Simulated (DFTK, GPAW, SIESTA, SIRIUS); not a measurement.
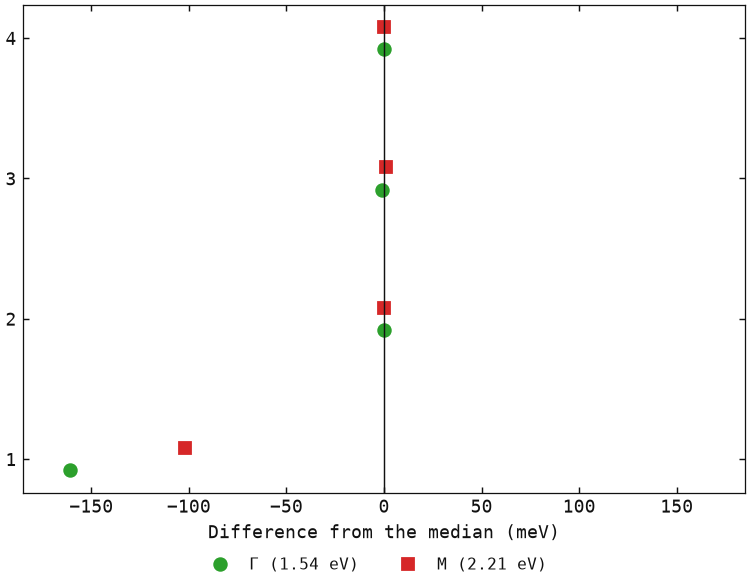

Direct gap at each named k point, for ZrS2, space group P1, 3 atoms in the cell, atoms moved at random, drawn with an rms of 0.05 Å; a = 3.69 Å, b = 3.69 Å, c = 6.04 Å, α = 90.00°, β = 90.00°, γ = 120.00°. Four programs ran PBEsol (no spin polarisation, no spin-orbit coupling) on the same cell and 8×8×5 k mesh. The plot shows each result less the median of the plane-wave runs, which the legend gives. In reduced coordinates of the cell that was run, M is (0.5, 0, 0). The cell is at −5 GPa in GPAW. The smallest gap over all k points computed is less than these values: 0.87 eV in GPAW, from the valence top at (0, 0.125, 0) in reduced coordinates to the conduction bottom at (0, 0.5, 0.4) in reduced coordinates.

Q: The programs are DFTK, GPAW, SIESTA and SIRIUS. Which number lies farthest out, and which program is it likely to be?

A: Number 1, off by −161 meV at Γ; it is SIESTA (local basis). The numbers: 1 SIESTA; 2 SIRIUS; 3 GPAW; 4 DFTK.

The plane-wave programs (GPAW, SIRIUS and DFTK) agree within 1 meV at these points. SIESTA departs by up to −161 meV (at Γ).

| program | kind | valence electrons | Γ (eV) | M (eV) |
| --- | --- | --- | --- | --- |
| SIESTA | local basis | 24 | 1.381 | 2.103 |
| SIRIUS | plane waves | 24 | 1.542 | 2.205 |
| GPAW | plane waves | 24 | 1.541 | 2.206 |
| DFTK | plane waves | 24 | 1.542 | 2.205 |

Settings. PseudoDojo 0.4 standard (PBEsol files), Fermi-Dirac smearing of 0.05 eV (SIESTA 5.4.2). PseudoDojo 0.4.1 PBEsol standard (scalar relativistic), 915 eV cutoff, Fermi-Dirac smearing of 0.05 eV (SIRIUS 7.12.0). PAW data sets generated in the run's folder for this functional, 600 eV cutoff, Fermi-Dirac smearing of 0.05 eV (GPAW). dojo.nc.sr.pbesol.v0_4_1.standard.upf (PBEsol), 898 eV cutoff, Fermi-Dirac smearing of 0.05 eV (DFTK 0.8.2).

LDA, GGA and most meta-GGA functionals understate gaps. The cell is a database's computed one. SIESTA: the basis of atomic orbitals isn't converged, which shifts gaps and empty levels.

Wall-clock times with 3 atoms in the input: PBEsol single point in GPAW, 3.2 min, on one thread of various AMD EPYC and Intel Xeon processors. The hosts were shared, so the times are rough.
